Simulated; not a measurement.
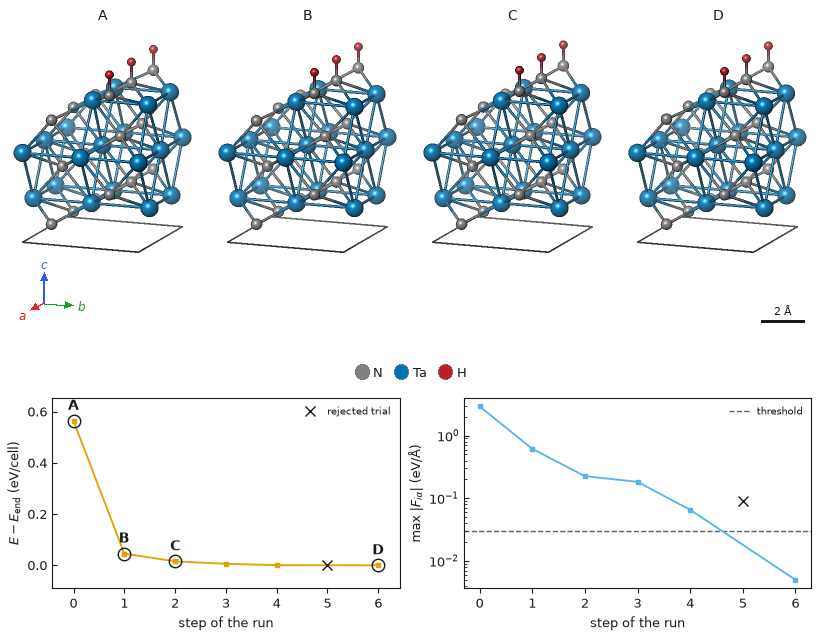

Frames of a constrained relaxation of a slab of composition Ta$_{6}$HN$_{6}$ (cut from the P6_3/mmc phase), marked on the history of the run. A ball-and-stick model of the 2 × 1 repeat of the cell, outlined in the plane, without the vacuum, seen slightly off an axis.

Case: H put at a top N site. The slab is the (1 0 0) face of TaN with H on it. 5 atoms are held fixed.

Theory: DFT r2SCAN, scalar-relativistic, plane waves, PAW.

The input:
```yaml
crystal:
  lattice:
    - [2.9016586662, 0.0, 0.0]
    - [0.0, 5.8915240703, 0.0]
    - [0.0, 0.0, 25.7010936481]
  atoms:
    - { symbol: "N", position: [0.0, 0.25, 0.3307252258] }
    - { symbol: Ta, position: [0.5, 0.0, 0.3633167068] }
    - { symbol: Ta, position: [0.5, 0.5, 0.3633167068] }
    - { symbol: "N", position: [0.0, 0.75, 0.3959081879] }
    - { symbol: "N", position: [0.5, 0.25, 0.4284996689] }
    - { symbol: Ta, position: [0.0, 0.0009880139, 0.4610333822] }
    - { symbol: Ta, position: [0.0, 0.4990119861, 0.4610333822] }
    - { symbol: "N", position: [0.5, 0.75, 0.4943033698] }
    - { symbol: "N", position: [0.0, 0.25, 0.5276441358] }
    - { symbol: Ta, position: [0.5, -0.012975881, 0.5583506269] }
    - { symbol: Ta, position: [0.5, 0.512975881, 0.5583506269] }
    - { symbol: "N", position: [0.0, 0.75, 0.583414376] }
    - { symbol: H, position: [0.0, 0.75, 0.6231014031] }
basis:
  ecutwfc: 500
kpoints:
  mp_grid: { grid: [10, 5, 1] }
hamiltonian:
  xc: r2scan
scf:
  occupations: { method: gaussian, width: 0.1 }
output:
  forces: true
  eigenvalues: true
  write_density: true
  write_potential: true
  elf: true
  volumetric_format: npy
relax:
  adjacent_minimum: "off"
  f_tol: 0.03
  max_steps: 70
  constraints: [{ sites: [0, 1, 2, 3, 4] }]
efield:
  axis: 3
  dipole_correction: true
  ramp_width: 0.04
```

Run as
```bash
dft run input.yaml --threads 4 --pin off --max-ram 10240MiB --backend cpu --events-out ev --progress --plain --runs-dir out
```

Question: What happens along the run?

Answer: N12 moves most: 0.17 Å along the normal (+c). Largest moves by element: N 0.17 Å, H 0.17 Å, Ta 0.08 Å. The cell stays as it was. Among the contacts that change: Ta10–N12 2.114 → 2.231 Å, Ta10–Ta11 3.099 → 2.986 Å, Ta10–Ta11 (another image) 2.793 → 2.905 Å, N9–Ta10 2.265 → 2.188 Å. Bond angles that change, for instance: Ta10–N12–Ta11 144.5° → 133.9°, Ta10–N8–Ta11 80.6° → 86.2°, Ta10–N12–Ta10 86.7° → 81.1°. After 5 accepted moves (6 points after the start) the energy has fallen by 0.564 eV per cell of the calculation. Largest force component left free by the constraints: 2.9 eV/Å at the start, 0.005 eV/Å at the end. The line search rejected the trial step at point 5 of the run, counted from 0. From step 0 to 1: Ta and H atoms move most (0.12 Å), energy −0.518 eV per cell of the calculation. From step 1 to 2: N12 moves most (0.10 Å), energy −30.5 meV per cell of the calculation. From step 2 to 6: H13 moves most (0.05 Å), energy −15.4 meV per cell of the calculation.

Limits of the set-up: the cell has an odd number of electrons but was run without spin polarisation; the periodic images lie only 2.9 Å apart, so the values are limited by the cell's size.

The r2SCAN relaxation behind this (13 atoms in its input) needed 2 min (wall time) on 4 threads of Intel Xeon 6975P-C (Granite Rapids), with a peak memory of 2.2 GiB. The host was shared with other jobs. The program was a development build.
